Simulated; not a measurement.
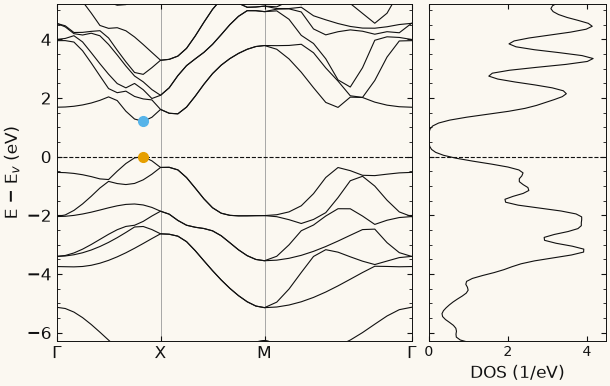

Band structure and density of states of a single layer of SnSe, 4 atoms in the cell. Method: r2SCAN, all-electron LAPW, no spin polarisation, no spin-orbit coupling, 6×6×3 k mesh, Fermi-Dirac smearing of 0.05 eV. Energies are counted from the top of the valence band. The DOS curve is built from the levels of the k mesh with Gaussians 0.55 eV wide, which also blur the band edges; ripples of that width can come from the mesh.

A semiconductor. The gap along this path is 1.21 eV and direct: both edges lie between Γ and X. The top valence band spans 2.0 eV and the lowest conduction band 2.6 eV. The direct gaps are 5.80 eV at M, 2.22 eV at Γ and 1.98 eV at X.

Spin-orbit coupling is left out, which matters for Sn and Se. LDA, GGA and most meta-GGA functionals understate gaps.

Run time: a run of the r2SCAN band structure behind this (4 atoms in its input) took 61 s (wall time) on 2 threads of Arm Neoverse V2, with a peak memory of 0.64 GiB. The host was shared with other jobs. The program was a development build.
